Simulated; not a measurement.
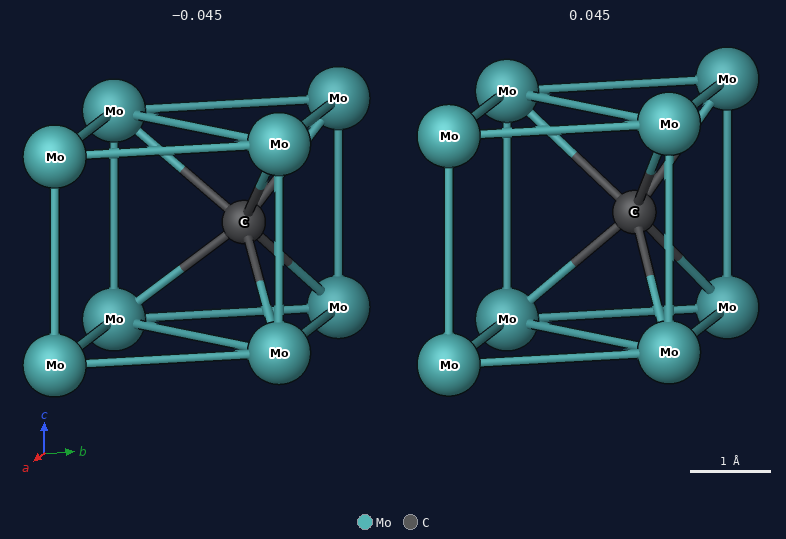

Crystalline MoC (set up in P-6m2), under uniaxial strain along c (a, b relaxed, atoms fixed by symmetry), with energies (extrapolated to zero smearing) counted from the relaxed crystal, which is the row at zero. The picture shows the first and the last member. Style: ball-and-stick. Shown: the cell of the calculation, slightly off an axis.

Computed with an electronic-structure code: DFT PBEsol, scalar-relativistic, plane waves, PAW. (plane-wave cutoff 420 eV; k-point mesh 18 × 18 × 14; occupations gaussian; smearing width 0.1 eV; no spin polarisation; force threshold 0.008 eV/Å)

```json
{"strain": "−0.045", "energy (meV/atom)": "57.84", "a (Å)": "2.921", "c (Å)": "2.679"}
{"strain": "−0.03", "energy (meV/atom)": "24.85", "a (Å)": "2.910", "c (Å)": "2.721"}
{"strain": "−0.015", "energy (meV/atom)": "?", "a (Å)": "?", "c (Å)": "?"}
{"strain": "0.0", "energy (meV/atom)": "0.00", "a (Å)": "2.892", "c (Å)": "2.805"}
{"strain": "0.015", "energy (meV/atom)": "5.59", "a (Å)": "2.883", "c (Å)": "2.847"}
{"strain": "0.03", "energy (meV/atom)": "21.55", "a (Å)": "2.875", "c (Å)": "2.889"}
{"strain": "0.045", "energy (meV/atom)": "47.15", "a (Å)": "2.867", "c (Å)": "2.931"}
```

One row is withheld. What does the calculation give there?

A parabola through three neighbouring rows (−0.045, −0.03, 0.0) gives, with Lagrange weights, (−0.3333)(57.84) + (1.0000)(24.85) + (0.3333)(0.00) = 5.57 meV/atom. The calculation gives 5.97 meV/atom (a = 2.901 Å, c = 2.763 Å). The estimate is 0.40 meV/atom too low. From the first member to the last: Mo–Mo 2.679 → 2.931 Å, C–Mo 2.153 → 2.211 Å, Mo–Mo 2.921 → 2.867 Å.

The whole series:

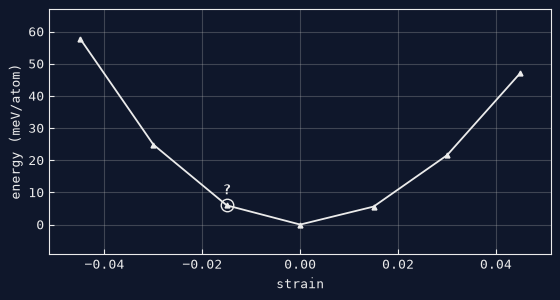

Wall times with 2 atoms in the input, where recorded: PBEsol single point, 6.6 s; PBEsol cell relaxation (6 runs), 1.7 to 1.8 min each. They ran on one thread (processor not recorded). This isn't a like-for-like benchmark. The program was a development build.
